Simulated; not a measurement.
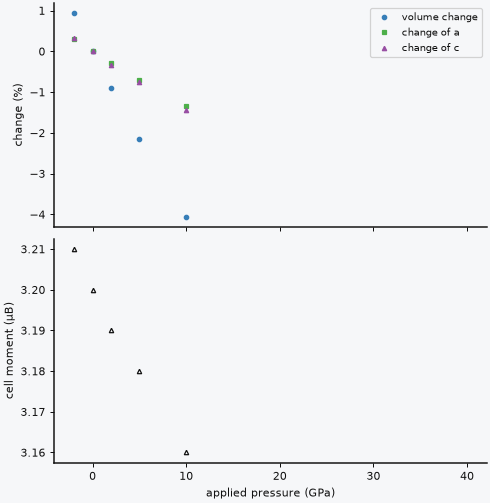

The picture above shows the volume change, change of a, change of c and cell moment against applied pressure for Co, space group P6_3/mmc (No. 194).

Starting cell:
```cif
data_structure
_symmetry_space_group_name_H-M 'P 1'
_symmetry_Int_Tables_number 1
_cell_length_a 2.4921
_cell_length_b 2.4922
_cell_length_c 4.0337
_cell_angle_alpha 90.000
_cell_angle_beta 90.000
_cell_angle_gamma 120.000
_cell_volume 21.70
loop_
_atom_site_label
_atom_site_type_symbol
_atom_site_fract_x
_atom_site_fract_y
_atom_site_fract_z
_atom_site_occupancy
Co1 Co 0.66667 0.33333 0.25000 1
Co2 Co 0.33333 0.66667 0.75000 1
```

Calculation: volume, enthalpy and cell of a crystal along a series of hydrostatic pressures at zero temperature, keeping its symmetry; changes are against the given cell; the k mesh follows the cell and the gap; plane waves with PAW datasets, Γ-centred k mesh. Level: PBE, collinear spin. The state reached is ferromagnetic.

- wave cutoff: 420 eV
- occupations: Gaussian
- k mesh at zero pressure: 18×18×10
- smearing width at zero pressure: 0.1 eV

The change of b equals the change of a.

The points at applied pressure 20 GPa and 40 GPa are left out of the plot. What values does the calculation give there?

```csv
applied pressure (GPa),volume change (%),change of a (%),change of c (%),cell moment (μB)
20,-7.36,-2.46,-2.63,3.11
40,-12.60,-4.33,-4.52,3.01
```

Keep in mind: structure snapped to symmetry.

Run times: 7 timed runs behind this (inputs of 2 atoms) needed 50 s to 2.1 min of wall time each (median 75 s), on one thread of Arm Neoverse V1 or Intel Xeon 6975P-C (Granite Rapids). For example: PBE cell relaxation, 2 min. Launch command: `dft run input.yaml --threads 1 --pin off --max-ram 2560MiB --backend cpu --events-out ev --progress --plain --runs-dir out`. The hosts were shared, so the times are rough. The program was a development build.
